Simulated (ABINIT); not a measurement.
# Run report: ZrH, positron calculation (part 2 of 2)

ZrH (I-4m2, 2 atoms in the cell); Kohn-Sham DFT of a periodic cell, LDA, JTH PAW LDA v2.0, no spin polarisation (ABINIT 10.8.3); cutoff 517.02 eV, 8×8×8 k-mesh, fermi-dirac of 0.05 eV. The structure derives from a Materials Project entry.

Geometry of the input (Å; fractional positions):
```
-1.6439  1.6439  2.5044
1.6439  -1.6439  2.5044
1.6439  1.6439  -2.5044
Zr 0.0000  0.0000  0.0000
H  0.7500  0.2500  0.5000
```

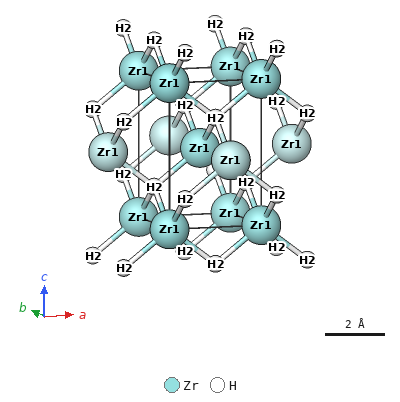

The input geometry (ball-and-stick view of the cell 2 times as large as that of the calculation, set on its symmetry axes, seen slightly off an axis; neighbours outside the cell are drawn fainter; atoms are numbered from 1 in the order of the input). An atom can appear more than once, as a periodic image.

**Log, continued**
```
 Mean square residual over all n,k,spin=   25.651E-08; max=  72.670E-06
 reduced coordinates (array xred) for    2 atoms
       0.000000000000      0.000000000000      0.000000000000
       0.750000000000      0.250000000000      0.500000000000
 rms dE/dt=  1.4324E-30; max dE/dt=  3.1554E-30; dE/dt below (all hartree)
    1      -0.000000000000      0.000000000000      0.000000000000
    2       0.000000000000      0.000000000000      0.000000000000

 cartesian coordinates (angstrom) at end:
    1      0.00000000000000     0.00000000000000     0.00000000000000
    2      0.00000000000000     1.64390799992763     1.25219949993363

 cartesian forces (hartree/bohr) at end:
    1      0.00000000000000     0.00000000000000    -0.00000000000000
    2     -0.00000000000000    -0.00000000000000     0.00000000000000
 frms,max,avg= 2.1924575E-31 3.4122633E-31   0.000E+00  0.000E+00  0.000E+00 h/b

 cartesian forces (eV/Angstrom) at end:
    1      0.00000000000000     0.00000000000000    -0.00000000000000
    2     -0.00000000000000    -0.00000000000000     0.00000000000000
 frms,max,avg= 1.1274070E-29 1.7546563E-29   0.000E+00  0.000E+00  0.000E+00 e/A
 length scales=  6.457468576523  6.457468576523  6.457468576523 bohr
              =  3.417145208500  3.417145208500  3.417145208500 angstroms
 Fermi (or HOMO) energy (hartree) =   0.34159   Average Vxc (hartree)=  -0.40882
 Eigenvalues (hartree) for nkpt=  59  k points:
 kpt#   1, nband= 11, wtk=  0.00195, kpt=  0.0000  0.0000  0.0000 (reduced coord)
  -1.44864   -0.63132   -0.63013   -0.63013    0.05726    0.34862    0.37161    0.37161
   0.42646    0.46393    0.49563
      occupation numbers for kpt#   1
   2.00000    2.00000    2.00000    2.00000    2.00000    0.04268    0.00000    0.00000
   0.00000    0.00000    0.00000
 prteigrs : prtvol=0 or 1, do not print more k-points.

--- !EnergyTerms
iteration_state     : {dtset: 1, }
comment             : Components of total free energy in Hartree
kinetic             :  1.24970746677434E+01
hartree             :  8.08316759936587E+00
xc                  : -6.99150437997683E+00
Ewald energy        : -3.79744295614916E+01
psp_core            :  1.11979430058635E+00
local_psp           : -3.57398372394573E+01
PAW spherical_terms :  1.07241331782078E+01
internal            : -4.82816014350223E+01
'-kT*entropy'       : -4.29476532895715E-04
total_energy        : -4.82820309115552E+01
total_energy_eV     : -1.31382099187472E+03
...

--- !EnergyTermsDC
iteration_state     : {dtset: 1, }
comment             : '"Double-counting" decomposition of free energy'
band_energy         : -5.55172368830293E+00
Ewald energy        : -3.79744295614916E+01
psp_core            :  1.11979430058635E+00
xc_dc               : -7.06471567076391E+00
PAW spherical_terms :  1.18947253798185E+00
internal            : -4.82816020819903E+01
'-kT*entropy'       : -4.29476532895715E-04
total_energy_dc     : -4.82820315585232E+01
total_energy_dc_eV  : -1.31382100947962E+03
...

--- !EnergyTermsWithPAWCore
iteration_state     : {dtset: 1, }
comment             : 'Components of total free energy, including PAW core contributions'
Total energy        : -3.59549554381623E+03
Total energy DC     : -3.59549554446320E+03
Total energy (eV)   : -9.78384179884870E+04
Total energy DC (eV): -9.78384180060919E+04
...

 Cartesian components of stress tensor (hartree/bohr^3)
  sigma(1 1)=  2.28929797E-04  sigma(3 2)=  0.00000000E+00
  sigma(2 2)=  2.28929797E-04  sigma(3 1)=  0.00000000E+00
  sigma(3 3)=  2.51341275E-04  sigma(2 1)=  0.00000000E+00

-Cartesian components of stress tensor (GPa)         [Pressure= -6.9551E+00 GPa]
- sigma(1 1)=  6.73534716E+00  sigma(3 2)=  0.00000000E+00
- sigma(2 2)=  6.73534716E+00  sigma(3 1)=  0.00000000E+00
- sigma(3 3)=  7.39471562E+00  sigma(2 1)=  0.00000000E+00

================================================================================
== DATASET  2 ==================================================================

--- !DatasetInfo
iteration_state: {dtset: 2, }
dimensions: {natom: 2, nkpt: 1, mband: 1, nsppol: 1, nspinor: 1, nspden: 1, mpw: 359, }
cutoff_energies: {ecut:  19.0, pawecutdg:  38.0, }
electrons: {nelect:   1.00000000E+00, charge:   0.00000000E+00, occopt:   2.00000000E+00, tsmear:   1.00000000E-02, }
meta: {optdriver: 0, ionmov: 0, optcell: 0, iscf: 17, paral_kgb: 0, }
...

 mkfilename : getden/=0, take file _DEN from output of DATASET   1.

 Exchange-correlation functional for the present dataset will be:
  LDA: Perdew-Wang 92 LSD fit to Ceperley-Alder data - ixc=7
  J.P.Perdew and Y.Wang, PRB 45, 13244 (1992)

 Real(R)+Recip(G) space primitive vectors, cartesian coordinates (Bohr,Bohr^-1):
 R(1)= -3.1065359  3.1065359  4.7326282  G(1)=  0.0000000  0.1609510  0.1056495
 R(2)=  3.1065359 -3.1065359  4.7326282  G(2)=  0.1609510  0.0000000  0.1056495
 R(3)=  3.1065359  3.1065359 -4.7326282  G(3)=  0.1609510  0.1609510  0.0000000
 Unit cell volume ucvol=  1.8269015E+02 bohr^3
 Angles (23,13,12)=  1.22488543E+02  1.22488543E+02  8.57411863E+01 degrees

 Coarse grid specifications (used for wave-functions):

 getcut: wavevector=  0.0000  0.0000  0.0000  ngfft=  27  27  27
         ecut(hartree)=     19.000   => boxcut(ratio)=   2.05197

 Fine grid specifications (used for densities):

 getcut: wavevector=  0.0000  0.0000  0.0000  ngfft=  36  36  36
         ecut(hartree)=     38.000   => boxcut(ratio)=   2.01039

--- Pseudopotential description ------------------------------------------------
- pspini: atom type   1  psp file is ./Zr.LDA_PW-JTH.xml
 Pseudopotential format is: paw10
 basis_size (lnmax)=  6 (lmn_size= 18), orbitals=   0   0   1   1   2   2
 Spheres core radius: rc_sph= 2.22030268
 Shapefunction is BESSEL type: shapef(r,l)=aa(1,l)*jl(q(1,l)*r)+aa(2,l)*jl(q(2,l)*r)
 Radius for shape functions =  2.22030268
 Compensation charge density is not taken into account in XC energy/potential

- pspini: atom type   2  psp file is ./H.LDA_PW-JTH.xml
 Pseudopotential format is: paw10
 basis_size (lnmax)=  3 (lmn_size=  5), orbitals=   0   0   1
 Spheres core radius: rc_sph= 0.99495033
 Shapefunction is SIN type: shapef(r)=[sin(pi*r/rshp)/(pi*r/rshp)]**2
 Radius for shape functions =  0.79672474
 Compensation charge density is not taken into account in XC energy/potential

--------------------------------------------------------------------------------

================================================================================

--- !BeginCycle
iteration_state: {dtset: 2, }
solver: {iscf: 17, nstep: 80, nline: 10, wfoptalg: 10, }
tolerances: {toldfe: 1.00E-07, }
...

     iter   Etot(hartree)      deltaE(h)  residm     nres2
 ETOT  1  -48.613746277840    -4.861E+01 1.140E+00 4.116E-01
 ETOT  2  -48.837933961863    -2.242E-01 6.330E-07 2.904E-01
 ETOT  3  -48.837933989056    -2.719E-08 7.696E-13 1.569E-01
 ETOT  4  -48.837940892946    -6.904E-06 1.417E-15 3.936E-04
 ETOT  5  -48.837933989056     6.904E-06 9.052E-15 9.890E-07
 ETOT  6  -48.837933989093    -3.629E-11 1.118E-22 1.790E-08
 ETOT  7  -48.837933989069     2.345E-11 1.030E-25 2.394E-09

 At SCF step    7, etot is converged :
  for the second time, diff in etot=  2.345E-11 < toldfe=  1.000E-07

--- !ResultsGS
iteration_state: {dtset: 2, }
comment   : Summary of ground state results
lattice_vectors:
- [ -3.1065359,   3.1065359,   4.7326282, ]
- [  3.1065359,  -3.1065359,   4.7326282, ]
- [  3.1065359,   3.1065359,  -4.7326282, ]
lattice_lengths: [   6.45747,    6.45747,    6.45747, ]
lattice_angles: [122.489, 122.489,  85.741, ] # degrees, (23, 13, 12)
lattice_volume:   1.8269015E+02
convergence: {deltae:  2.345E-11, res2:  2.394E-09, residm:  1.030E-25, diffor:  0.000E+00, }
etotal    :  -4.88379340E+01
entropy   :   0.00000000E+00
fermie    :  -5.55902431E-01
cartesian_stress_tensor: null
pressure_GPa: null
xred      :
- [  0.0000E+00,   0.0000E+00,   0.0000E+00, Zr]
- [  7.5000E-01,   2.5000E-01,   5.0000E-01,  H]
cartesian_forces: null
force_length_stats: {min: null, max: null, mean: null, }
...

 Integrated electronic density in atomic spheres:
 ------------------------------------------------
 Atom  Sphere_radius  Integrated_density
    1        2.22030          0.07879497
    2        0.99495          0.01636979

--------------------------------------------------------------------------------
 Results for electron-positron annihilation:

 # Zero-positron density limit of Arponen and Pajanne fitted by Sterne & Kaiser
   Ref.: P.A. Sterne and J.H. Kaiser, Phys. Rev. B 43, 13892 (1991)
 # Enhancement factor of Sterne & Kaiser
   Ref.: P.A. Sterne and J.H. Kaiser, Phys. Rev. B 43, 13892 (1991)

 Positron lifetime                         (ps)   =  1.65769056E+02
 Positron lifetime with IPM for core elec. (ps)   =  1.65922351E+02
 Annihilation rate                         (ns-1) =  6.03248896E+00
 Annihilation rate with IPM for core elec. (ns-1) =  6.02691556E+00

 Annihilation rate core/valence decomposition:
   Core    contribution to ann.rate          (ns-1) =  4.26821776E-02
   Valence contribution to ann.rate          (ns-1) =  5.98980678E+00
   Core    contribution to ann.rate with IPM (ns-1) =  3.56339198E-02
   Valence contribution to ann.rate with IPM (ns-1) =  5.99128164E+00

 Annihilation rate PAW decomposition:
   Plane-wave contribution to ann.rate          (ns-1) =  5.98211397E+00
   Plane-wave valence contribution to ann.rate  (ns-1) =  5.97125093E+00
   On-site core contribution to ann.rate        (ns-1) =  3.18191397E-02
   On-site valence contribution to ann.rate     (ns-1) =  1.85558524E-02
   Plane-wave contribution to ann.rate with IPM (ns-1) =  5.97888576E+00
   Plane-wave core contrb. to ann.rate with IPM (ns-1) =  5.76646886E-03

      (*) IPM=Independent particle Model

================================================================================

 ----iterations are completed or convergence reached----

 Mean square residual over all n,k,spin=   10.303E-26; max=  10.303E-26
 reduced coordinates (array xred) for    2 atoms
       0.000000000000      0.000000000000      0.000000000000
       0.750000000000      0.250000000000      0.500000000000
 rms dE/dt=  0.0000E+00; max dE/dt=  0.0000E+00; dE/dt below (all hartree)
    1       0.000000000000      0.000000000000      0.000000000000
    2       0.000000000000      0.000000000000      0.000000000000

 cartesian coordinates (angstrom) at end:
    1      0.00000000000000     0.00000000000000     0.00000000000000
    2      0.00000000000000     1.64390799992763     1.25219949993363
 length scales=  6.457468576523  6.457468576523  6.457468576523 bohr
              =  3.417145208500  3.417145208500  3.417145208500 angstroms
 Fermi (or HOMO) energy (hartree) =  -0.55590   Average Vxc (hartree)=  -0.34349
 Eigenvalues (hartree) for nkpt=   1  k points:
 kpt#   1, nband=  1, wtk=  1.00000, kpt=  0.0000  0.0000  0.0000 (reduced coord)
  -0.55590

--- !EnergyTerms
iteration_state     : {dtset: 2, }
comment             : Components of total free energy in Hartree
kinetic             :  7.73549742398403E-02
local_psp           : -6.82027602553502E-01
PAW spherical_terms : -1.02959367480424E-03
positronic          : -6.05702221988465E-01
electronic          : -4.82820315585232E+01
electron_positron_interaction:  4.97782535664289E-02
total_energy        : -4.88379555269452E+01
total_energy_eV     : -1.32894847130775E+03
...

--- !EnergyTermsDC
iteration_state     : {dtset: 2, }
comment             : '"Double-counting" decomposition of free energy'
band_energy         : -5.55902430536520E-01
PAW spherical_terms :  0.00000000000000E+00
electron_positron_dc: -4.97782535758100E-02
positronic          : -6.05680684112328E-01
electronic          : -4.82820315585232E+01
electron_positron_interaction:  4.97782535664289E-02
total_energy_dc     : -4.88379339890691E+01
total_energy_dc_eV  : -1.32894788523228E+03
...

== END DATASET(S) ==============================================================
================================================================================

 -outvars: echo values of variables after computation  --------
            acell      6.4574685765E+00  6.4574685765E+00  6.4574685765E+00 Bohr
           etotal1    -4.8282031559E+01
           etotal2    -4.8837933989E+01
            fcart1     1.6664541675E-31  3.4122632954E-31 -7.9586354665E-48
                      -1.6664541675E-31 -3.4122632954E-31  7.9586354665E-48
            fcart2     9.9999999999E+99  9.9999999999E+99  9.9999999999E+99
                       9.9999999999E+99  9.9999999999E+99  9.9999999999E+99
            rprim     -4.8107642480E-01  4.8107642480E-01  7.3289217960E-01
                       4.8107642480E-01 -4.8107642480E-01  7.3289217960E-01
                       4.8107642480E-01  4.8107642480E-01 -7.3289217960E-01
           strten1     2.2892979676E-04  2.2892979676E-04  2.5134127533E-04
                       0.0000000000E+00  0.0000000000E+00  0.0000000000E+00
           strten2     9.9999999999E+99  9.9999999999E+99  9.9999999999E+99
                       9.9999999999E+99  9.9999999999E+99  9.9999999999E+99
           xangst      0.0000000000E+00  0.0000000000E+00  0.0000000000E+00
                       0.0000000000E+00  1.6439079999E+00  1.2521994999E+00
             xred      0.0000000000E+00  0.0000000000E+00  0.0000000000E+00
                       7.5000000000E-01  2.5000000000E-01  5.0000000000E-01
 Calculation completed.
```

**Key numbers**

```csv
quantity,value
outcome,converged
space group (tolerance 0.01 Å),I-4m2 (119)
electrons treated,13
free energy,−1313.8210 eV
positron lifetime (one of the program's estimates),165.8 ps
Fermi energy,9.295 eV
gap on the k-point mesh,none (metallic)
pressure,−6.96 GPa
largest force (length of the vector),under 0.001 eV/Å
wall time,19 s
peak memory,0.09 GiB
```

**Notes**

Points of doubt noted for this run: PAW basis incomplete for positron. The cell is under a tension of 7.0 GPa at this level, so it is not at its volume of zero pressure.

Hardware used: one thread of AMD EPYC 7R43 (Zen 3). The host was shared with other jobs.
